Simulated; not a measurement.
Run report: Cd24Te23, geometry relaxation (part 3 of 3)

The same run, continued: Cd24Te23 (defect cell, 47 atoms in the cell); DFT PBE, scalar-relativistic, plane waves, PAW, spin-polarised; cutoff 420 eV, 1×1×1 k-mesh, Gaussian smearing of 0.05 eV, collinear spins. The structure derives from a Materials Project entry.

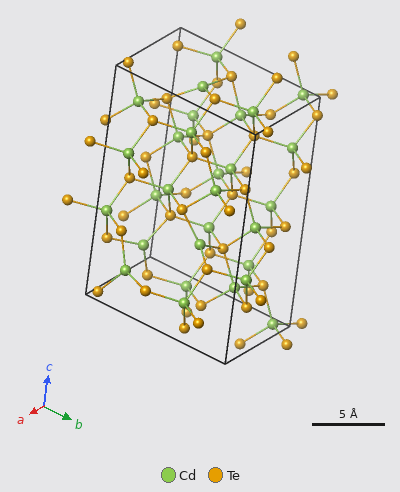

**Figure 1.** The geometry at step 5 of the log (ball-and-stick view of the cell of the calculation, seen slightly off an axis; bonded neighbours outside the cell are drawn too).

## Trajectory as extended XYZ, continued
```
47
Lattice="0.0000 8.0723 7.6369 0.0000 -8.0723 7.6369 14.1632 0.0000 -7.6369" Properties=species:S:1:pos:R:3:forces:R:3 step=3 energy=-358665.35127
Cd    2.3578   -2.7794    7.7310   -0.0010   0.0375   0.0124
Cd    2.3539    5.4870    7.6401   -0.0289   0.1044   0.0623
Cd    4.9452    1.2124    7.7010    0.0969  -0.0440  -0.0105
Cd    4.7369    1.2887    0.0112    0.0244   0.0124   0.0279
Cd    7.1312   -2.6797    0.0286    0.0254   0.0255   0.0111
Cd    7.0510   -2.7110    7.5918   -0.0070   0.0183   0.0008
Cd    9.4616    1.3361   -0.0237    0.0079   0.0238   0.0056
Cd    9.4266    1.3347    7.6151   -0.0103   0.0294   0.0049
Cd   11.7468    5.3888    0.0290   -0.0168   0.0333   0.0108
Cd   11.8289   -2.7101   -0.0459    0.0103   0.0150   0.0010
Cd   -0.0141   -6.7743    7.6561   -0.0262  -0.0013   0.0168
Cd   -0.2114    1.2184    7.6992   -0.0893  -0.0506   0.0125
Cd    2.3643    2.7143    3.5499    0.0229  -0.0124  -0.1067
Cd    2.3618   -5.3704    3.8875   -0.0017  -0.0181   0.0141
Cd    4.7819   -1.2943   11.4583    0.0147   0.0032  -0.0329
Cd    4.7206   -1.3712    3.7967    0.0057  -0.0281  -0.0035
Cd    7.0860   -5.3421    3.8295    0.0075  -0.0267   0.0166
Cd    7.1185    2.7460    3.7755    0.0192  -0.0203  -0.0053
Cd    9.4544   -1.2933    3.8153   -0.0033  -0.0135   0.0053
Cd    9.4298   -1.2940   -3.8222    0.0039  -0.0138   0.0040
Cd   11.8001    2.7318    3.8295   -0.0080  -0.0281   0.0141
Cd   11.7702   -5.3260    3.7796   -0.0264  -0.0189  -0.0103
Cd    0.0043   -1.3655    3.7957   -0.0072  -0.0371  -0.0048
Cd   -0.0628   -1.2966   11.4524   -0.0142   0.0098  -0.0255
Te    2.3618   -5.4396    6.7386    0.0033  -0.0095  -0.0222
Te    4.7392   -1.4123   -0.9579    0.0380   0.0214  -0.0006
Te    4.6403   -1.3779    6.6654    0.0153  -0.0083   0.0038
Te    7.0797    2.6593   -0.9430   -0.0176  -0.0210  -0.0109
Te    7.0711    2.7307    6.6492    0.0113  -0.0393  -0.0099
Te    9.4115   -1.3482    6.6770    0.0077  -0.0247  -0.0159
Te    9.4694   -1.3481   -0.9603   -0.0146  -0.0181  -0.0170
Te   11.8057   -5.4125   -0.9439    0.0169  -0.0138  -0.0034
Te   11.8203    2.7275   -0.9858   -0.0244  -0.0259  -0.0124
Te    0.0771   -1.3749    6.6644   -0.0117  -0.0139   0.0095
Te   -0.0331    6.6710    6.6738   -0.0017   0.0037   0.0288
Te    2.3616   -2.7322    2.8475   -0.0060   0.0389  -0.0462
Te    2.3601   -2.6186   10.6071    0.0039  -0.0116   0.0164
Te    4.7435    1.3452    2.9155   -0.0038   0.0162  -0.0248
Te    4.6987    1.4031   10.4948    0.0253  -0.0211   0.0680
Te    7.0894    5.4204    2.8324   -0.0107   0.0244  -0.0173
Te    7.1005   -2.6621    2.8770   -0.0111   0.0308   0.0209
Te    9.4247   -6.6912    2.8471    0.0140   0.0211   0.0056
Te    9.4627    1.3807    2.8454   -0.0080   0.0237   0.0055
Te   11.7927   -2.6532    2.8321    0.0098   0.0227  -0.0227
Te   11.7862    5.4119    2.8779    0.0123   0.0349   0.0187
Te    0.0244    1.4038   10.4985   -0.0234  -0.0240   0.0419
Te   -0.0133    1.3530    2.9221   -0.0234  -0.0065  -0.0363
47
Lattice="0.0000 8.0723 7.6369 0.0000 -8.0723 7.6369 14.1632 0.0000 -7.6369" Properties=species:S:1:pos:R:3:forces:R:3 step=4 energy=-358665.43682
Cd    2.3596   -2.7633    7.7552   -0.0008   0.0154  -0.0325
Cd    2.3598    5.6756    7.6898   -0.0170   0.1294   0.0437
Cd    5.1033    1.1391    7.7567    0.0608  -0.0518   0.0265
Cd    4.7448    1.3084    0.0096    0.0126  -0.0002  -0.0044
Cd    7.1508   -2.6715    0.0562    0.0107  -0.0146   0.0040
Cd    7.0551   -2.7036    7.5785    0.0318  -0.0237   0.0228
Cd    9.4529    1.3446   -0.0223   -0.0011  -0.0146   0.0168
Cd    9.4334    1.3445    7.6135    0.0041  -0.0174   0.0201
Cd   11.7327    5.4036    0.0553   -0.0172  -0.0197   0.0087
Cd   11.8245   -2.7027   -0.0591   -0.0249  -0.0194   0.0235
Cd   -0.0220   -6.7613    7.6453   -0.0126   0.0075   0.0113
Cd   -0.3768    1.1424    7.7544   -0.0585  -0.0587   0.0318
Cd    2.3611    2.6982    3.3628    0.0112  -0.0084  -0.0687
Cd    2.3601   -5.3799    3.8857    0.0045  -0.0107  -0.0240
Cd    4.8025   -1.3136   11.4504   -0.0167   0.0188  -0.0162
Cd    4.7195   -1.3821    3.7978    0.0231   0.0136  -0.0055
Cd    7.1015   -5.3537    3.8401    0.0102   0.0036  -0.0010
Cd    7.1255    2.7402    3.7627    0.0168   0.0129  -0.0020
Cd    9.4587   -1.3019    3.8151   -0.0033   0.0093  -0.0035
Cd    9.4258   -1.3031   -3.8227    0.0041   0.0117  -0.0024
Cd   11.7875    2.7188    3.8402   -0.0164   0.0069  -0.0016
Cd   11.7594   -5.3299    3.7644   -0.0106   0.0064  -0.0038
Cd    0.0027   -1.3817    3.7983   -0.0240   0.0191  -0.0065
Cd   -0.0815   -1.3142   11.4518    0.0144   0.0182  -0.0227
Te    2.3617   -5.4302    6.7360    0.0014   0.0163   0.0019
Te    4.7794   -1.3883   -0.9639   -0.0102  -0.0075   0.0111
Te    4.6518   -1.3935    6.6636   -0.0290   0.0140   0.0020
Te    7.0803    2.6609   -0.9420   -0.0051   0.0200  -0.0003
Te    7.1012    2.7397    6.6383    0.0001   0.0245  -0.0144
Te    9.4142   -1.3440    6.6714    0.0021   0.0047   0.0015
Te    9.4667   -1.3433   -0.9659   -0.0018   0.0056  -0.0004
Te   11.8053   -5.4097   -0.9419    0.0032   0.0176  -0.0014
Te   11.7865    2.7408   -0.9979   -0.0084   0.0278  -0.0119
Te    0.0678   -1.3936    6.6635    0.0254   0.0160   0.0080
Te   -0.0640    6.6900    6.6729    0.0379  -0.0252   0.0192
Te    2.3604   -2.7243    2.8597    0.0015  -0.0079  -0.0432
Te    2.3606   -2.6130   10.6157   -0.0005   0.0096   0.0411
Te    4.7624    1.3352    2.8991   -0.0182  -0.0158   0.0026
Te    4.7154    1.3938   10.5246    0.0056  -0.0240   0.0045
Te    7.0950    5.4172    2.8195    0.0110  -0.0163  -0.0220
Te    7.1019   -2.6654    2.8942   -0.0070  -0.0048   0.0214
Te    9.4265   -6.6977    2.8444   -0.0023  -0.0096  -0.0085
Te    9.4610    1.3750    2.8445    0.0028  -0.0064  -0.0047
Te   11.7886   -2.6552    2.8191   -0.0088  -0.0087  -0.0220
Te   11.7837    5.4079    2.8944    0.0058  -0.0080   0.0176
Te    0.0078    1.3933   10.5249   -0.0064  -0.0294  -0.0059
Te   -0.0373    1.3377    2.9020   -0.0005  -0.0263  -0.0103
47
Lattice="0.0000 8.0723 7.6369 0.0000 -8.0723 7.6369 14.1632 0.0000 -7.6369" Properties=species:S:1:pos:R:3:forces:R:3 step=5 energy=-358665.48551
Cd    2.3595   -2.7533    7.7685   -0.0001   0.0122  -0.0338
Cd    2.3638    5.8620    7.7471   -0.0186   0.0812   0.0323
Cd    5.2317    1.0759    7.7958    0.0257  -0.0407   0.0118
Cd    4.7520    1.3237   -0.0016    0.0055  -0.0092  -0.0173
Cd    7.1640   -2.6699    0.0807   -0.0036  -0.0288   0.0043
Cd    7.0660   -2.6999    7.5791    0.0271  -0.0249   0.0253
Cd    9.4472    1.3474   -0.0200   -0.0016  -0.0211   0.0085
Cd    9.4376    1.3474    7.6148    0.0052  -0.0248   0.0125
Cd   11.7224    5.4063    0.0797   -0.0028  -0.0364   0.0085
Cd   11.8152   -2.7001   -0.0580   -0.0219  -0.0214   0.0255
Cd   -0.0291   -6.7483    7.6321   -0.0055   0.0008  -0.0005
Cd   -0.5095    1.0783    7.7934   -0.0216  -0.0471   0.0165
Cd    2.3588    2.6897    3.2309    0.0112   0.0181  -0.0282
Cd    2.3603   -5.3960    3.8706    0.0039  -0.0024  -0.0467
Cd    4.8152   -1.3256   11.4451   -0.0345   0.0174  -0.0044
Cd    4.7249   -1.3841    3.7985    0.0081   0.0280   0.0008
Cd    7.1116   -5.3648    3.8444   -0.0006   0.0108  -0.0097
Cd    7.1299    2.7345    3.7499   -0.0018   0.0152  -0.0002
Cd    9.4586   -1.3056    3.8185   -0.0028   0.0109  -0.0073
Cd    9.4260   -1.3066   -3.8192    0.0025   0.0132  -0.0055
Cd   11.7773    2.7074    3.8442   -0.0045   0.0139  -0.0093
Cd   11.7537   -5.3354    3.7503    0.0087   0.0095   0.0002
Cd   -0.0036   -1.3852    3.7989   -0.0078   0.0341   0.0002
Cd   -0.0935   -1.3253   11.4481    0.0326   0.0158  -0.0121
Te    2.3617   -5.4193    6.7247    0.0001   0.0071   0.0213
Te    4.8084   -1.3742   -0.9675   -0.0336  -0.0003   0.0198
Te    4.6576   -1.4085    6.6628   -0.0127   0.0320   0.0062
Te    7.0851    2.6694   -0.9433   -0.0013   0.0177   0.0107
Te    7.1233    2.7524    6.6259   -0.0070   0.0181   0.0002
Te    9.4204   -1.3414    6.6717   -0.0080   0.0200   0.0025
Te    9.4627   -1.3404   -0.9655    0.0068   0.0189   0.0012
Te   11.8002   -5.4023   -0.9432    0.0004   0.0161   0.0088
Te   11.7620    2.7541   -1.0106   -0.0004   0.0221   0.0010
Te    0.0619   -1.4087    6.6626    0.0109   0.0337   0.0109
Te   -0.0877    6.7013    6.6706    0.0595  -0.0165   0.0250
Te    2.3604   -2.7209    2.8783    0.0021   0.0029  -0.0590
Te    2.3608   -2.6065   10.6254   -0.0022  -0.0119   0.0244
Te    4.7696    1.3273    2.8825   -0.0027  -0.0191   0.0140
Te    4.7290    1.3809   10.5337    0.0142  -0.0137  -0.0034
Te    7.1030    5.4123    2.8165    0.0161  -0.0222  -0.0243
Te    7.1033   -2.6726    2.9117    0.0022  -0.0127   0.0070
Te    9.4269   -6.7056    2.8413   -0.0084  -0.0203  -0.0074
Te    9.4599    1.3673    2.8421    0.0067  -0.0181  -0.0036
Te   11.7813   -2.6593    2.8164   -0.0128  -0.0161  -0.0232
Te   11.7817    5.4003    2.9115   -0.0034  -0.0174   0.0036
Te   -0.0056    1.3806   10.5329   -0.0163  -0.0185  -0.0100
Te   -0.0477    1.3277    2.8837   -0.0131  -0.0260   0.0025
47
Lattice="0.0000 8.0723 7.6369 0.0000 -8.0723 7.6369 14.1632 0.0000 -7.6369" Properties=species:S:1:pos:R:3:forces:R:3 step=6 energy=-358665.50085
Cd    2.3608   -2.7377    7.7525    0.0009   0.0002  -0.0340
Cd    2.3643    6.0462    7.8019   -0.0054  -0.0001  -0.0035
Cd    5.3472    1.0179    7.8371   -0.0152  -0.0046   0.0064
Cd    4.7545    1.3410   -0.0182   -0.0014  -0.0083  -0.0246
Cd    7.1668   -2.6770    0.0999   -0.0132  -0.0272  -0.0077
Cd    7.0857   -2.6998    7.5889    0.0177  -0.0187   0.0148
Cd    9.4421    1.3423   -0.0120   -0.0029  -0.0154  -0.0009
Cd    9.4424    1.3426    7.6229    0.0058  -0.0174   0.0021
Cd   11.7203    5.3984    0.0990    0.0082  -0.0326  -0.0057
Cd   11.7986   -2.6995   -0.0480   -0.0157  -0.0169   0.0150
Cd   -0.0329   -6.7335    7.6155    0.0005  -0.0011  -0.0140
Cd   -0.6268    1.0185    7.8351    0.0164  -0.0067   0.0058
Cd    2.3588    2.6777    3.1185    0.0028   0.0127   0.0123
Cd    2.3602   -5.4036    3.8293    0.0016   0.0049  -0.0523
Cd    4.8085   -1.3383   11.4418   -0.0354   0.0080   0.0155
Cd    4.7304   -1.3762    3.8006   -0.0063   0.0252   0.0073
Cd    7.1247   -5.3686    3.8530   -0.0040   0.0128  -0.0057
Cd    7.1346    2.7302    3.7430   -0.0098   0.0097   0.0015
Cd    9.4601   -1.3159    3.8204    0.0013   0.0053  -0.0046
Cd    9.4252   -1.3160   -3.8166   -0.0015   0.0065  -0.0034
Cd   11.7619    2.7032    3.8527    0.0008   0.0138  -0.0052
Cd   11.7485   -5.3413    3.7424    0.0138   0.0066   0.0032
Cd   -0.0100   -1.3774    3.8011    0.0072   0.0295   0.0073
Cd   -0.0866   -1.3376   11.4444    0.0342   0.0069   0.0093
Te    2.3605   -5.4078    6.6959    0.0012   0.0080   0.0355
Te    4.8277   -1.3573   -0.9681   -0.0476  -0.0110   0.0145
Te    4.6776   -1.4161    6.6628   -0.0159   0.0231   0.0012
Te    7.0932    2.6772   -0.9375    0.0022   0.0151   0.0054
Te    7.1443    2.7564    6.6195   -0.0154   0.0142   0.0081
Te    9.4314   -1.3402    6.6722   -0.0108   0.0124   0.0078
Te    9.4533   -1.3400   -0.9645    0.0123   0.0121   0.0065
Te   11.7920   -5.3944   -0.9376   -0.0027   0.0118   0.0039
Te   11.7397    2.7579   -1.0176    0.0130   0.0137   0.0087
Te    0.0444   -1.4166    6.6631    0.0129   0.0263   0.0012
Te   -0.1028    6.7138    6.6700    0.0546  -0.0157   0.0140
Te    2.3602   -2.7028    2.8865    0.0021  -0.0006  -0.0268
Te    2.3607   -2.6137   10.6095   -0.0009   0.0046   0.0211
Te    4.7808    1.3230    2.8636   -0.0097  -0.0105   0.0179
Te    4.7515    1.3684   10.5479   -0.0050  -0.0009  -0.0259
Te    7.1027    5.4074    2.8192    0.0235  -0.0162  -0.0093
Te    7.1024   -2.6781    2.9243    0.0118  -0.0180   0.0031
Te    9.4257   -6.7192    2.8443   -0.0051  -0.0081  -0.0048
Te    9.4590    1.3533    2.8453    0.0049  -0.0065  -0.0023
Te   11.7827   -2.6648    2.8193   -0.0226  -0.0119  -0.0083
Te   11.7822    5.3939    2.9238   -0.0132  -0.0196   0.0018
Te   -0.0296    1.3682   10.5462    0.0043  -0.0033  -0.0253
Te   -0.0610    1.3221    2.8629    0.0054  -0.0122   0.0132
47
Lattice="0.0000 8.0723 7.6369 0.0000 -8.0723 7.6369 14.1632 0.0000 -7.6369" Properties=species:S:1:pos:R:3:forces:R:3 step=7 energy=-358665.50389
Cd    2.3610   -2.7307    7.7099    0.0009  -0.0181   0.0124
Cd    2.3594    6.0264    7.8150    0.0007  -0.0002  -0.0040
Cd    5.3245    1.0221    7.8335    0.0069   0.0004  -0.0104
Cd    4.7492    1.3361   -0.0440   -0.0091   0.0130   0.0092
Cd    7.1476   -2.6986    0.0959    0.0163   0.0129   0.0070
Cd    7.1021   -2.7118    7.6127   -0.0060   0.0084  -0.0053
Cd    9.4394    1.3269   -0.0073   -0.0021   0.0008   0.0039
Cd    9.4459    1.3265    7.6307    0.0005   0.0031   0.0021
Cd   11.7367    5.3713    0.0969   -0.0122   0.0184   0.0050
Cd   11.7845   -2.7124   -0.0240    0.0033   0.0076  -0.0059
Cd   -0.0276   -6.7349    7.5953    0.0089   0.0078   0.0018
Cd   -0.6021    1.0220    7.8339   -0.0064   0.0009  -0.0078
Cd    2.3614    2.6892    3.1401    0.0003  -0.0040  -0.0048
Cd    2.3611   -5.3938    3.7796   -0.0017   0.0003   0.0451
Cd    4.7804   -1.3341   11.4555    0.0248  -0.0097  -0.0136
Cd    4.7352   -1.3519    3.8075    0.0076  -0.0149  -0.0069
Cd    7.1203   -5.3592    3.8508    0.0113   0.0019   0.0030
Cd    7.1226    2.7347    3.7460    0.0103  -0.0013  -0.0030
Cd    9.4577   -1.3095    3.8253    0.0014  -0.0018   0.0057
Cd    9.4265   -1.3091   -3.8113   -0.0012  -0.0023   0.0052
Cd   11.7628    2.7133    3.8504   -0.0085   0.0008   0.0034
Cd   11.7629   -5.3384    3.7461   -0.0136   0.0009  -0.0041
Cd   -0.0132   -1.3513    3.8075   -0.0076  -0.0188  -0.0069
Cd   -0.0586   -1.3350   11.4533   -0.0245  -0.0077  -0.0083
Te    2.3607   -5.4032    6.6720    0.0002  -0.0095  -0.0235
Te    4.8056   -1.3718   -0.9604    0.0205   0.0043  -0.0115
Te    4.6911   -1.4153    6.6640    0.0056  -0.0079  -0.0027
Te    7.0964    2.6759   -0.9373    0.0003  -0.0072  -0.0009
Te    7.1405    2.7437    6.6232    0.0009  -0.0074  -0.0026
Te    9.4411   -1.3501    6.6806   -0.0006  -0.0109  -0.0023
Te    9.4450   -1.3503   -0.9562   -0.0002  -0.0103  -0.0019
Te   11.7885   -5.3969   -0.9376   -0.0003  -0.0058   0.0001
Te   11.7449    2.7429   -1.0139   -0.0001  -0.0078  -0.0036
Te    0.0312   -1.4150    6.6640   -0.0051  -0.0087  -0.0030
Te   -0.0853    6.7012    6.6757   -0.0231   0.0064  -0.0115
Te    2.3609   -2.6853    2.8939   -0.0008   0.0113   0.0228
Te    2.3612   -2.6102   10.5818   -0.0002   0.0016  -0.0097
Te    4.7754    1.3306    2.8508    0.0012   0.0042  -0.0056
Te    4.7516    1.3684   10.5405   -0.0005   0.0016   0.0180
Te    7.0978    5.4142    2.8362   -0.0116   0.0091   0.0075
Te    7.1019   -2.6739    2.9243   -0.0083   0.0044  -0.0094
Te    9.4282   -6.7140    2.8510    0.0013   0.0073   0.0031
Te    9.4559    1.3579    2.8505   -0.0002   0.0070   0.0014
Te   11.7866   -2.6585    2.8362    0.0119   0.0072   0.0072
Te   11.7828    5.3988    2.9248    0.0084   0.0049  -0.0082
Te   -0.0305    1.3687   10.5411    0.0007   0.0017   0.0168
Te   -0.0531    1.3308    2.8516    0.0000   0.0057  -0.0036
```

The run was set up as follows.

## The input
```yaml
crystal:
  lattice:
    - [0.0, 8.0723, 7.636903]
    - [0.0, -8.0723, 7.636903]
    - [14.163246, 0.0, -7.636903]
  atoms:
    - { symbol: Cd, position: [0.40901, 0.757483, 0.166667] }
    - { symbol: Cd, position: [0.9064124848, 0.2568244038, 0.1625985194], spin: 0.5 }
    - { symbol: Cd, position: [0.7395796619, 0.5885054962, 0.333466497], spin: 0.5 }
    - { symbol: Cd, position: [0.242344, 0.090817, 0.333333] }
    - { symbol: Cd, position: [0.075677, 0.42415, 0.5] }
    - { symbol: Cd, position: [0.575677, 0.92415, 0.5] }
    - { symbol: Cd, position: [0.40901, 0.257483, 0.666667] }
    - { symbol: Cd, position: [0.90901, 0.757483, 0.666667] }
    - { symbol: Cd, position: [0.742344, 0.090817, 0.833333] }
    - { symbol: Cd, position: [0.242344, 0.590817, 0.833333] }
    - { symbol: Cd, position: [0.075677, 0.92415, 0.0] }
    - { symbol: Cd, position: [0.5747645278, 0.4248184277, 0.002209669], spin: 0.5 }
    - { symbol: Cd, position: [0.5103041125, 0.1583180475, 0.1693586326], spin: 0.5 }
    - { symbol: Cd, position: [0.007483, 0.65901, 0.166667] }
    - { symbol: Cd, position: [0.840817, 0.992344, 0.333333] }
    - { symbol: Cd, position: [0.340817, 0.492344, 0.333333] }
    - { symbol: Cd, position: [0.17415, 0.825677, 0.5] }
    - { symbol: Cd, position: [0.67415, 0.325677, 0.5] }
    - { symbol: Cd, position: [0.507483, 0.65901, 0.666667] }
    - { symbol: Cd, position: [0.007483, 0.15901, 0.666667] }
    - { symbol: Cd, position: [0.840817, 0.492344, 0.833333] }
    - { symbol: Cd, position: [0.340817, 0.992344, 0.833333] }
    - { symbol: Cd, position: [0.17415, 0.325677, 0.0] }
    - { symbol: Cd, position: [0.67415, 0.825677, 0.0] }
    - { symbol: Te, position: [0.179824, 0.862015, 0.166667] }
    - { symbol: Te, position: [0.013158, 0.195349, 0.333333] }
    - { symbol: Te, position: [0.513159, 0.695349, 0.333333] }
    - { symbol: Te, position: [0.346492, 0.028682, 0.5] }
    - { symbol: Te, position: [0.846491, 0.528682, 0.5] }
    - { symbol: Te, position: [0.679824, 0.862015, 0.666667] }
    - { symbol: Te, position: [0.179825, 0.362014, 0.666667] }
    - { symbol: Te, position: [0.013159, 0.695348, 0.833333] }
    - { symbol: Te, position: [0.513158, 0.195348, 0.833333] }
    - { symbol: Te, position: [0.346491, 0.528681, 0.0] }
    - { symbol: Te, position: [0.846492, 0.028681, 0.0] }
    - { symbol: Te, position: [0.112015, 0.429825, 0.166667] }
    - { symbol: Te, position: [0.612015, 0.929824, 0.166667] }
    - { symbol: Te, position: [0.445349, 0.263159, 0.333333] }
    - { symbol: Te, position: [0.945349, 0.763158, 0.333333] }
    - { symbol: Te, position: [0.778682, 0.096492, 0.5] }
    - { symbol: Te, position: [0.278682, 0.596491, 0.5] }
    - { symbol: Te, position: [0.112014, 0.929825, 0.666667] }
    - { symbol: Te, position: [0.612015, 0.429824, 0.666667] }
    - { symbol: Te, position: [0.445348, 0.763159, 0.833333] }
    - { symbol: Te, position: [0.945348, 0.263158, 0.833333] }
    - { symbol: Te, position: [0.778681, 0.596492, 0.0] }
    - { symbol: Te, position: [0.278681, 0.096491, 0.0] }
magnetization:
  spin_polarized: true
basis:
  ecutwfc: 420
  fft_grid_basis: typed
kpoints:
  mp_grid: { grid: [1, 1, 1] }
hamiltonian:
  xc: pbe
  pseudopotentials: { kind: paw }
scf:
  occupations: { method: gaussian, width: 0.05 }
output:
  forces: true
  stress: false
  eigenvalues: false
  bader: false
  write_density: false
  volumetric_format: npy
  populations: true
relax:
  adjacent_minimum: "off"
  max_steps: 30
  f_tol: 0.05
```

Run as:
```bash
dft run input.yaml --threads 8 --pin off --max-ram 16384MiB --backend cpu --events-out ev --progress --plain --runs-dir out
```

## Summary

```json
{"quantity": "outcome", "value": "converged"}
{"quantity": "electrons treated", "value": "848"}
{"quantity": "free energy", "value": "−358665.5039 eV"}
{"quantity": "Fermi energy", "value": "7.378 eV"}
{"quantity": "net moment of the cell", "value": "0.00 μB"}
{"quantity": "integrated absolute moment", "value": "0.00 μB"}
{"quantity": "final volume", "value": "1746.25 Å³"}
{"quantity": "largest force (length of the vector) at the end", "value": "0.045 eV/Å"}
{"quantity": "hardware", "value": "8 threads of AMD EPYC (Zen 5), 32 GiB of memory available, shared host"}
{"quantity": "wall time", "value": "40 s (CPU time 5 min)"}
{"quantity": "peak memory", "value": "4.4 GiB"}
```

The program warns: starting moments were lost or changed. The k-point mesh may be coarse for a cell of this size, so the results may not be converged.
